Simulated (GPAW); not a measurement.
# AlN (P6_3mc) in GPAW: a series of runs

Aim: see how the results for AlN move with the level of theory and the settings. Levels: BLYP, PBE. Tasks: relaxation of cell and atoms, single point.

All numbers are computed with GPAW 26.7.0; they aren't measurements. Logs are shortened: lines on timing, memory, paths and dates and some standing lists are left out, and cuts for length are marked. The log counts tension as positive stress, the text compression.

**The experiment to reproduce.**

“Self-assembly of well-separated AlN nanowires directly on sputtered metallic TiN films”, 2019, arxiv:1910.07391 quotes, for a bulk crystal of AlN at 10 K: band gap 6.034 eV (an exciton energy, a little under the gap).

The results are compared with them further down.

### Step 1. The crystal as given

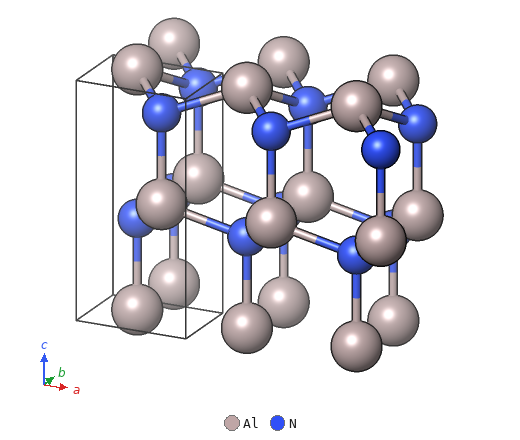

The structure, seen slightly off an axis (aluminium light grey, nitrogen blue).

### Step 2. Relaxation of cell and atoms, BLYP

File run.py:

```python
from ase.filters import FrechetCellFilter
from ase.io import read, write
from ase.optimize import LBFGS
from gpaw import GPAW, PW, setup_paths

setup_paths.insert(0, '.')

atoms = read('AlN.xyz')

calc = GPAW(mode=PW(800),
            xc='BLYP',
            kpts={'size': (7, 7, 4), 'gamma': True},
            occupations={'name': 'fermi-dirac', 'width': 0.05},
            nbands=18,
            convergence={'density': 1e-06, 'energy': 1e-06, 'eigenstates': 1e-10},
            eigensolver='davidson',
            maxiter=150,
            txt='gpaw.txt')
atoms.calc = calc
opt = LBFGS(FrechetCellFilter(atoms), trajectory='relax.traj', logfile='-')
done = opt.run(fmax=0.02, steps=40)
calc.write('gs.gpw')
write('result.traj', atoms)
print('Converged:', done)
print('Cell:', atoms.cell.cellpar().round(4))
print('Volume:', round(atoms.get_volume(), 4))
print(atoms.get_scaled_positions().round(5))
```

File AlN.xyz:

```xyz
4
Lattice="3.1130000000 0.0000000000 0.0000000000 -1.5565000000 2.6959370820 0.0000000000 0.0000000000 0.0000000000 4.9810000000" Properties=species:S:1:pos:R:3 pbc="T T T"
Al     1.5565000002      0.8986456939      2.4905000000
Al    -0.0000000002      1.7972913881      0.0000000000
N      1.5565000002      0.8986456939      4.3832800000
N     -0.0000000002      1.7972913881      1.8927800000
```

Potentials or basis: PAW data sets generated in the run's folder for this functional, pw.

Started as:

```bash
$ gpaw-setup -f BLYP Al N
$ OMP_NUM_THREADS=1 python run.py
```

gpaw.txt:

```text
__  _  _
 | _ |_)|_||  |
 |__||  | ||/\| - 26.7.0

Input parameters:
  mode=PW(ecut=800.0),
  convergence={'density': 1e-06, 'energy': 1e-06, 'eigenstates': 1e-10},
  eigensolver=Davidson(niter=2),
  kpts=MonkhorstPack(size=(7, 7, 4), gamma=True),
  maxiter=150,
  nbands=18,
  occupations=Occupations(name='fermi-dirac', width=0.05),
  xc=XC(name='BLYP')

Diagonalizing LCAO Hamiltonian
Converting LCAO to pw mode

           N

           Al
        N

        Al

Atoms  # Å, Bohr magnetons
|   | symbol |         x |        y |        z |    initial magnetic moments |
|---|--------|-----------|----------|----------|-----------------------------|
| 0 |     Al |  1.556500 | 0.898646 | 2.490500 | ( 0.0000,  0.0000,  0.0000) |
| 1 |     Al | -0.000000 | 1.797291 | 0.000000 | ( 0.0000,  0.0000,  0.0000) |
| 2 |      N |  1.556500 | 0.898646 | 4.383280 | ( 0.0000,  0.0000,  0.0000) |
| 3 |      N | -0.000000 | 1.797291 | 1.892780 | ( 0.0000,  0.0000,  0.0000) |

Unit cell  # Å
| periodic |         x |        y |        z |  lengths |     angles |
|----------|-----------|----------|----------|----------|------------|
|      yes |  3.113000 | 0.000000 | 0.000000 | 3.113000 |  90.000000 |
|      yes | -1.556500 | 2.695937 | 0.000000 | 3.113000 |  90.000000 |
|      yes |  0.000000 | 0.000000 | 4.981000 | 4.981000 | 120.000000 |

Number of symmetries: 6
Symmetry operations  # r_c * U_cc + t_c -> r_c
|   | kind |            matrix            |
|---|------|------------------------------|
| 0 |  σ   |  1, 1, 0,  0,-1, 0,  0, 0, 1 |
| 1 |  E   |  1, 0, 0,  0, 1, 0,  0, 0, 1 |
| 2 |  C3  |  0, 1, 0, -1,-1, 0,  0, 0, 1 |
| 3 |  σ   |  0,-1, 0, -1, 0, 0,  0, 0, 1 |
| 4 |  σ   | -1, 0, 0,  1, 1, 0,  0, 0, 1 |
| 5 |  C3  | -1,-1, 0,  1, 0, 0,  0, 0, 1 |

BZ-sampling:
  Number of BZ points: 196
  Number of IBZ points: 28
[... 118 lines left out ...]
xc functional:
  name: BLYP with 2 nearest neighbor stencil

convergence criteria:
- Maximum integral of absolute [dens]ity change: 1e-06 electrons / valence electron
- Maximum [total energy] change in last 3 cyles: 1e-06 eV / valence electron
- Maximum integral of absolute [eigenst]ate change: 1e-10 eV^2 / valence electron
maximum number of iterations: 150

SCF iterations
|iter     | |      energy | eigst |  dens |
|---------|-|-------------|-------|-------|
|iter:   1| |  -32.703600 | -0.25 |       |
|iter:   2| |  -31.439214 | -1.75 | -0.52 |
|iter:   3| |  -27.797047 | -0.73 | -0.57 |
|iter:   4| |  -27.795040 | -2.29 | -1.20 |
|iter:   5| |  -27.804236 | -3.38 | -1.51 |
|iter:   6| |  -27.804307 | -4.69 | -2.70 |
|iter:   7| |  -27.804351 | -5.62 | -3.04 |
|iter:   8| |  -27.804349 | -6.99 | -3.85 |
|iter:   9| |  -27.804349c| -8.16 | -4.24 |
|iter:  10| |  -27.804350c| -8.82 | -4.68 |
|iter:  11| |  -27.804350c|-10.41c| -5.67 |
|iter:  12| |  -27.804350c|-11.52c| -6.26c|

Converged in 12 steps
Energy contributions relative to reference atoms: (reference = -16182.060368)

Energy contributions:
  Kinetic:          36.018882
  Coulomb:         -30.418355
  Zero:              0.152040
  External:          0.000000
  Xc:              -33.556917
  Entropy:          -0.000000
  Spinorbit:         0.000000
  ----------------------------
  Free energy:     -27.804350
  Extrapolated:    -27.804350
[... 265 lines left out ...]
Gap: 4.507 eV
Transition (v -> c):
  (s=0, k=0, n=7, [0.00, 0.00, 0.00]) -> (s=0, k=0, n=8, [0.00, 0.00, 0.00])
No difference between direct/indirect transitions

Stress tensor  # eV/Ang^3
|         x |         y |         z |
|-----------|-----------|-----------|
| -0.033296 |  0.000000 |  0.000000 |
|  0.000000 | -0.033296 |  0.000000 |
|  0.000000 |  0.000000 | -0.042384 |

Forces  # eV/Ang
|       x |       y |        z |
|---------|---------|----------|
| 0.00000 | 0.00000 | -0.06154 |  # Al   0
| 0.00000 | 0.00000 | -0.06155 |  # Al   1
| 0.00000 | 0.00000 |  0.06135 |  # N    2
| 0.00000 | 0.00000 |  0.06101 |  # N    3

Interpolating wave functions to new cell

           N

           Al
        N

        Al

Atoms  # Å, Bohr magnetons
|   | symbol |         x |        y |         z |    initial magnetic moments |
|---|--------|-----------|----------|-----------|-----------------------------|
| 0 |     Al |  1.570298 | 0.906612 |  2.511830 | ( 0.0000,  0.0000,  0.0000) |
| 1 |     Al | -0.000000 | 1.813224 | -0.007108 | ( 0.0000,  0.0000,  0.0000) |
| 2 |      N |  1.570298 | 0.906612 |  4.440422 | ( 0.0000,  0.0000,  0.0000) |
| 3 |      N | -0.000000 | 1.813224 |  1.921446 | ( 0.0000,  0.0000,  0.0000) |
[... 231 lines left out ...]
        Al

Atoms  # Å, Bohr magnetons
|   | symbol |         x |        y |         z |    initial magnetic moments |
|---|--------|-----------|----------|-----------|-----------------------------|
| 0 |     Al |  1.571818 | 0.907490 |  2.515596 | ( 0.0000,  0.0000,  0.0000) |
| 1 |     Al | -0.000000 | 1.814979 | -0.006078 | ( 0.0000,  0.0000,  0.0000) |
| 2 |      N |  1.571818 | 0.907490 |  4.444196 | ( 0.0000,  0.0000,  0.0000) |
| 3 |      N | -0.000000 | 1.814979 |  1.922487 | ( 0.0000,  0.0000,  0.0000) |

Unit cell  # Å
| periodic |         x |         y |        z |  lengths |     angles |
|----------|-----------|-----------|----------|----------|------------|
|      yes |  3.143636 | -0.000000 | 0.000000 | 3.143636 |  90.000000 |
|      yes | -1.571818 |  2.722469 | 0.000000 | 3.143636 |  90.000000 |
|      yes |  0.000000 | -0.000000 | 5.043349 | 5.043349 | 120.000000 |

Number of symmetries: 6
Symmetry operations  # r_c * U_cc + t_c -> r_c
|   | kind |            matrix            |
|---|------|------------------------------|
| 0 |  σ   |  1, 1, 0,  0,-1, 0,  0, 0, 1 |
| 1 |  E   |  1, 0, 0,  0, 1, 0,  0, 0, 1 |
| 2 |  C3  |  0, 1, 0, -1,-1, 0,  0, 0, 1 |
| 3 |  σ   |  0,-1, 0, -1, 0, 0,  0, 0, 1 |
| 4 |  σ   | -1, 0, 0,  1, 1, 0,  0, 0, 1 |
| 5 |  C3  | -1,-1, 0,  1, 0, 0,  0, 0, 1 |

BZ-sampling:
  Number of BZ points: 196
  Number of IBZ points: 28
[... 401 lines left out ...]
|          2 |         0.511 |     2.000 |
|          3 |         5.395 |     2.000 |
|          4 |         5.395 |     2.000 |
|          5 |         6.021 |     2.000 |
[... 8 lines left out ...]
|         14 |        19.124 |     0.000 |
|         15 |        19.124 |     0.000 |
|        ... |               |           |
|         17 |        20.636 |     0.000 |

Gap: 4.234 eV
Transition (v -> c):
  (s=0, k=0, n=7, [0.00, 0.00, 0.00]) -> (s=0, k=0, n=8, [0.00, 0.00, 0.00])
No difference between direct/indirect transitions

Stress tensor  # eV/Ang^3
|         x |        y |         z |
|-----------|----------|-----------|
|  0.001669 | 0.000000 | -0.000000 |
|  0.000000 | 0.001669 |  0.000000 |
| -0.000000 | 0.000000 | -0.000902 |

Forces  # eV/Ang
|        x |       y |        z |
|----------|---------|----------|
|  0.00000 | 0.00000 |  0.02367 |  # Al   0
|  0.00000 | 0.00000 |  0.02365 |  # Al   1
| -0.00000 | 0.00000 | -0.02419 |  # N    2
| -0.00000 | 0.00000 | -0.02417 |  # N    3

Interpolating wave functions to new cell

           N

           Al
        N

        Al

Atoms  # Å, Bohr magnetons
|   | symbol |         x |        y |         z |    initial magnetic moments |
|---|--------|-----------|----------|-----------|-----------------------------|
| 0 |     Al |  1.572791 | 0.908052 |  2.520852 | ( 0.0000,  0.0000,  0.0000) |
| 1 |     Al | -0.000000 | 1.816103 | -0.002755 | ( 0.0000,  0.0000,  0.0000) |
| 2 |      N |  1.572791 | 0.908052 |  4.444239 | ( 0.0000,  0.0000,  0.0000) |
| 3 |      N | -0.000000 | 1.816103 |  1.920608 | ( 0.0000,  0.0000,  0.0000) |

Unit cell  # Å
| periodic |         x |         y |        z |  lengths |     angles |
|----------|-----------|-----------|----------|----------|------------|
|      yes |  3.145583 | -0.000000 | 0.000000 | 3.145583 |  90.000000 |
|      yes | -1.572791 |  2.724155 | 0.000000 | 3.145583 |  90.000000 |
|      yes | -0.000000 |  0.000000 | 5.047216 | 5.047216 | 120.000000 |

Number of symmetries: 6
Symmetry operations  # r_c * U_cc + t_c -> r_c
|   | kind |            matrix            |
|---|------|------------------------------|
| 0 |  σ   |  1, 1, 0,  0,-1, 0,  0, 0, 1 |
| 1 |  E   |  1, 0, 0,  0, 1, 0,  0, 0, 1 |
| 2 |  C3  |  0, 1, 0, -1,-1, 0,  0, 0, 1 |
| 3 |  σ   |  0,-1, 0, -1, 0, 0,  0, 0, 1 |
| 4 |  σ   | -1, 0, 0,  1, 1, 0,  0, 0, 1 |
| 5 |  C3  | -1,-1, 0,  1, 0, 0,  0, 0, 1 |

BZ-sampling:
  Number of BZ points: 196
  Number of IBZ points: 28
[... 185 lines left out ...]
Stress tensor  # eV/Ang^3
|         x |         y |         z |
|-----------|-----------|-----------|
|  0.001684 | -0.000000 |  0.000000 |
| -0.000000 |  0.001684 |  0.000000 |
|  0.000000 |  0.000000 | -0.001825 |

Forces  # eV/Ang
|        x |        y |        z |
|----------|----------|----------|
|  0.00000 |  0.00000 |  0.00389 |  # Al   0
|  0.00000 |  0.00000 |  0.00387 |  # Al   1
| -0.00000 | -0.00000 | -0.00430 |  # N    2
|  0.00000 | -0.00000 | -0.00434 |  # N    3

# Writing to gs.gpw (mode='')
```

It took 2 min on 1 thread of Arm Neoverse V1, shared host; peak memory 0.23 GiB.

Results:

```yaml
Free_energy: -27.8411 eV
Relaxed_volume: 10.81 Å³/atom
Relaxed_cell: a = 3.146 Å, b = 3.146 Å, c = 5.047 Å, α = 90.00°, β = 90.00°, γ = 120.00°
Space_group_after_relaxing: P6_3mc (No. 186)
Energy_gained_by_relaxing: 9.2 meV/atom
Ionic_steps: 6
Pressure_after_relaxing: -0.1 GPa
Largest_force_after_relaxing: 0.004 eV/Å
Band_gap_on_the_k_mesh: 4.24 eV, direct
```

Forces in eV/Å, atoms in the order of the input:
```
Al   0.000  0.000  0.004
Al   0.000  0.000  0.004
N    0.000  0.000 -0.004
N    0.000  0.000 -0.004
```

Step by step:
```tsv
step	energy change (eV)	largest force (eV/Å)	pressure (GPa)	volume (Å³)
1	0.0000	0.1160	6.87	41.80
2	-0.0095	0.0615	5.82	42.00
3	-0.0344	0.1043	0.87	43.03
4	-0.0357	0.0816	0.29	43.16
5	-0.0367	0.0242	-0.13	43.26
6	-0.0367	0.0043	-0.08	43.25
```

Final structure:
```
Al N
1.0
     3.14558    0.00000    0.00000
    -1.57279    2.72415    0.00000
     0.00000    0.00000    5.04722
Al N
2 2
Direct
  0.66667 0.33333 0.49945
  0.33333 0.66667 0.99945
  0.66667 0.33333 0.88053
  0.33333 0.66667 0.38053
```

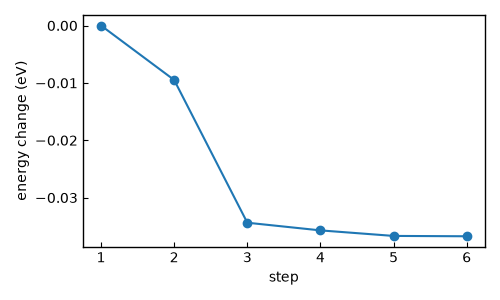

Energy along the run.

Caveat: the grids may change between steps. BLYP gives volumes clearly too large for solids.

### Step 3. Single point, PBE

AlN.xyz is that of step 2.

Potentials or basis: GPAW PAW data sets (gpaw-data 1.2.1), pw.

Started as:

```bash
$ OMP_NUM_THREADS=1 gpaw run AlN.xyz -p 'mode=PW(800),xc=PBE,kpts={size:(10,10,6),gamma:True},occupations={name:fermi-dirac,width:0.05},nbands=18,convergence={density:1e-05,energy:1e-05},maxiter=150,txt=gpaw.txt' --properties efs -w gs.gpw
```

Wall time 58 s (1 thread of Arm Neoverse V1, shared host); peak memory 0.22 GiB.

It converged, with:

```
Free energy            : -29.7064 eV
Pressure               : 4.6 GPa
Largest force          : 0.133 eV/Å
Band gap on the k mesh : 4.23 eV, direct
```

Forces in eV/Å, atoms in the order of the input:
```
Al   0.000  0.000 -0.133
Al   0.000  0.000 -0.133
N    0.000  0.000  0.133
N    0.000  0.000  0.133
```

Stress tensor (GPa, compression positive):
```
4.09 0.00 0.00
0.00 4.09 0.00
0.00 0.00 5.68
```

Levels at points of the mesh, in eV from the valence-band top:
| k point | band 4 | band 5 | band 6 | band 7 | band 8 | band 9 | band 10 | band 11 | band 12 | band 13 |
| --- | --- | --- | --- | --- | --- | --- | --- | --- | --- | --- |
| (0.00, 0.00, 0.00) | -0.83 | -0.83 | -0.18 | -0.18 | 0.00 | 4.23 | 6.67 | 10.62 | 11.16 | 11.16 |
| (0.00, 0.00, 0.50) | -3.32 | -0.52 | -0.52 | -0.52 | -0.52 | 6.48 | 6.48 | 10.35 | 10.35 | 11.48 |
| (0.50, 0.50, 0.00) | -4.13 | -3.33 | -2.06 | -1.77 | -0.66 | 5.81 | 5.82 | 8.21 | 10.30 | 10.91 |
| (0.50, 0.50, 0.50) | -5.58 | -1.44 | -1.44 | -1.35 | -1.35 | 5.32 | 5.32 | 9.29 | 9.29 | 11.84 |

### Step 4. Comparison with measurements

Step 3. Measured gap of AlN: 6.034 eV (an exciton energy, a little under the gap; 10 K; quoted in “Self-assembly of well-separated AlN nanowires directly on sputtered metallic TiN films”, 2019, arxiv:1910.07391). This calculation gives 4.23 eV (-1.80 eV). The value is that of PBE on a finite k mesh, which can miss the band edges, without temperature or zero-point motion. Semilocal functionals fall short of measured gaps as a rule.
